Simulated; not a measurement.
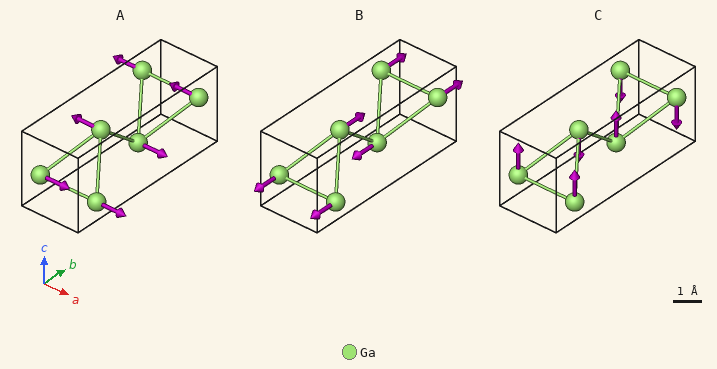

Three optical modes of a crystal of Ga at the zone centre, in no order. Displacements are drawn as purple arrows; their common scale and sign are arbitrary. Style: ball-and-stick. Shown: the conventional cell (2 times the calculation's cell), from a free direction. Lengths and directions refer to the drawn axes.

Level of theory: DFT LDA, scalar-relativistic, plane waves, PAW. Settings: plane-wave cutoff 420 eV; k-point mesh 16 × 16 × 14; occupations fermi dirac; smearing width 0.15 eV; no spin polarisation.

The frequencies depend somewhat on the k-mesh and the smearing.

### Order them from the lowest to the highest frequency (imaginary ones first).

A (47 cm⁻¹), C (124 cm⁻¹), B (194 cm⁻¹). A, B₁g: All motion is along a; atoms of one kind move against one another, with no net shift of their sublattice. C, B₃g: All motion is along c; atoms of one kind move against one another, with no net shift of their sublattice. B, A_g: All motion is along b; atoms of one kind move against one another, with no net shift of their sublattice. The crystal is metallic in this run.

Timing: a run of the LDA phonon calculation behind this took 2.6 min of wall time on one thread of Arm Neoverse V1, with a peak memory of 1.3 GiB. Command: `dft run input.yaml --threads 1 --pin off --max-ram 3072MiB --backend cpu --events-out ev --progress --plain --runs-dir out`. The host was shared with other jobs. The program was a development build.
